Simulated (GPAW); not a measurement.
This input was run:

run.py:
```python
import numpy as np
from ase.dft.bandgap import bandgap
from ase.io import read, write
from ase.units import GPa
from gpaw import GPAW, PW, setup_paths
from gpaw.spinorbit import soc_eigenstates

setup_paths.insert(0, '.')

atoms = read('POSCAR')

calc = GPAW(mode=PW(600),
            xc='BLYP',
            kpts={'size': (6, 6, 3), 'gamma': True},
            occupations={'name': 'fermi-dirac', 'width': 0.05},
            nbands=24,
            convergence={'density': 1e-05, 'energy': 1e-05},
            eigensolver='davidson',
            maxiter=150,
            txt='gpaw.txt')
atoms.calc = calc
energy = atoms.get_potential_energy()
forces = atoms.get_forces()
stress = atoms.get_stress()
calc.write('gs.gpw')
write('result.traj', atoms)
print(f'Energy: {energy:.6f} eV')
print('Forces (eV/A):')
print(forces.round(4))
print('Stress (GPa):', (stress / GPa).round(3))
print('Fermi level:', round(calc.get_fermi_level(), 4), 'eV')
print(f'Gap: {bandgap(calc)[0]:.4f} eV, direct: {bandgap(calc, direct=True)[0]:.4f} eV')

path = atoms.cell.bandpath('GMKGALHA,LM,KH', npoints=60, eps=1e-4)
bs_calc = calc.fixed_density(kpts=path, symmetry='off', nbands=39,
                             convergence={'bands': 'CBM+6.0', 'eigenstates': 1e-6}, txt='bands.txt')
bs = bs_calc.band_structure()
bs.write('bs.json')
print(f'Gap on the path: {bandgap(bs_calc)[0]:.4f} eV')

soc = soc_eigenstates(bs_calc, theta=0, phi=0)
np.savetxt('soc_bands.dat', soc.eigenvalues(), fmt='%.4f')
mesh = soc_eigenstates('gs.gpw', theta=0, phi=0)
np.savetxt('soc_mesh.dat', mesh.eigenvalues(), fmt='%.4f')
print('Fermi level with spin-orbit coupling:', round(mesh.fermi_level, 4), 'eV')
```

POSCAR:
```
SnSe2
1.0
    3.8110000000      0.0000000000      0.0000000000
   -1.9055000000      3.3004228138      0.0000000000
    0.0000000000      0.0000000000      6.1360000000
Sn Se
1 2
Direct
    0.0000000000      0.0000000000      0.0000000000
    0.6666666667      0.3333333333      0.7510000000
    0.3333333333      0.6666666667      0.2490000000
```

System: CdI2-type SnSe₂, space group P-3m1 (No. 164), 3 atoms in the cell.

Method: BLYP, PAW data sets generated in the run's folder for this functional, spin-orbit coupling, no magnetisation, 6×6×3 k mesh, 600 eV cutoff, Fermi-Dirac smearing of 0.05 eV (GPAW 26.7.0).

What does the calculation give for the electronic structure? The path is Γ–M–K–Γ–A–L–H–A|L–M|K–H.

A semiconductor. The gap along this path is 0.72 eV and indirect, from the valence-band top between K and Γ to the conduction-band bottom between L and M; the smallest direct gap is 0.97 eV, at Γ. At L the lowest conduction band lies only 0.08 eV higher. At Γ the top valence band lies only 0.02 eV lower. The top valence band spans 1.5 eV and the lowest conduction band 1.7 eV. The direct gaps are 2.78 eV at H, 0.97 eV at Γ and 1.48 eV at L.

Spin-orbit coupling was added after a scalar SCF, so levels and gaps hold it while energy, forces, pressure and moments don't. This program's spin-orbit splittings come out too wide for heavy elements. LDA, GGA and most meta-GGA functionals understate gaps. The cell is at 9 GPa in this functional.

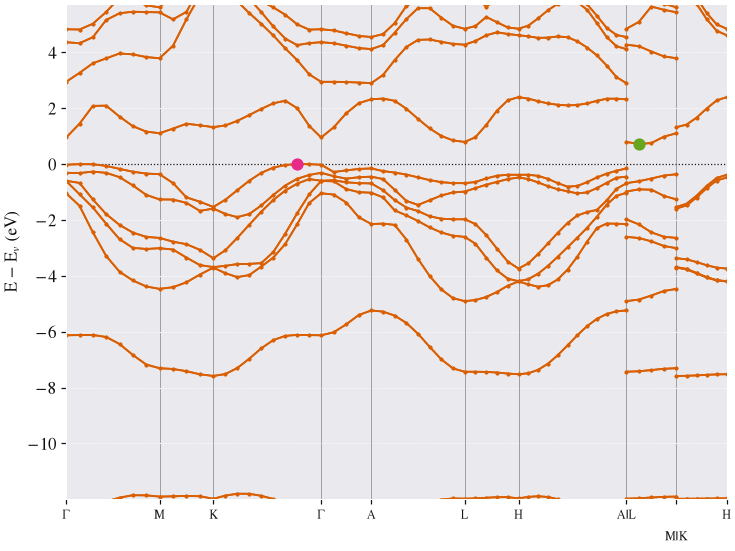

Band structure. Energies are counted from the top of the valence band.

Timing: the BLYP band structure behind this (3 atoms in its input) took 54 s of wall time on one thread of Intel Xeon Platinum 8488C (Sapphire Rapids). The host was shared with other jobs.
